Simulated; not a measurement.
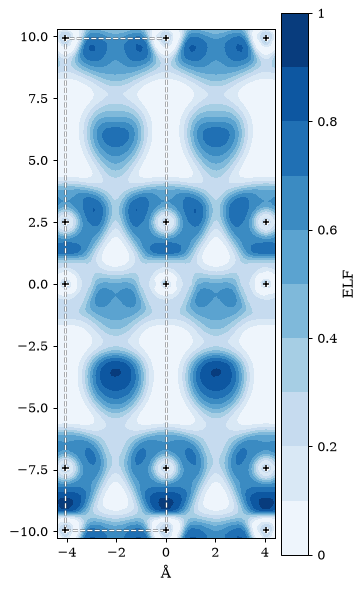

The ELF on a plane through atoms (crosses mark nuclei in the plane).

All numbers below come from DFT PBE, scalar-relativistic, plane waves, PAW.

Candidates:
A. Si, a = 5.47 Å, b = 5.47 Å, c = 5.47 Å, α = 90.00°, β = 90.00°, γ = 90.00°. Space group Fd-3m; a cell that goes back to a database of computed crystals (as listed there, or changed since), not necessarily the ambient phase.
B. AlGaAs2, a = 4.06 Å, b = 4.06 Å, c = 19.87 Å, α = 90.00°, β = 90.00°, γ = 120.00°. Space group R3m; a cell that goes back to a database of computed crystals (as listed there, or changed since), not necessarily the ambient phase.
C. GaN, a = 4.55 Å, b = 4.55 Å, c = 4.55 Å, α = 90.00°, β = 90.00°, γ = 90.00°. Space group F-43m; a cell that goes back to a database of computed crystals (as listed there, or changed since), not necessarily the ambient phase.

**Which system is this?**

Candidate B: AlGaAs2 on the (010) plane of the conventional cell, which holds Al, Ga and As. Al–As (2.48 Å): the ELF peaks at about 0.90 between the atoms (a shared electron pair). Ga–As (2.49 Å): the ELF peaks at about 0.80 between the atoms; a shared electron pair.

Run times: 3 timed runs behind this (PBE cell relaxation; inputs of 2 to 4 atoms) needed 1.3 to 58 s of wall time each, on 1 to 8 threads of AMD EPYC 7R43 (Zen 3) or Arm Neoverse V2. The hosts were shared, so the times are rough. The program was a development build.
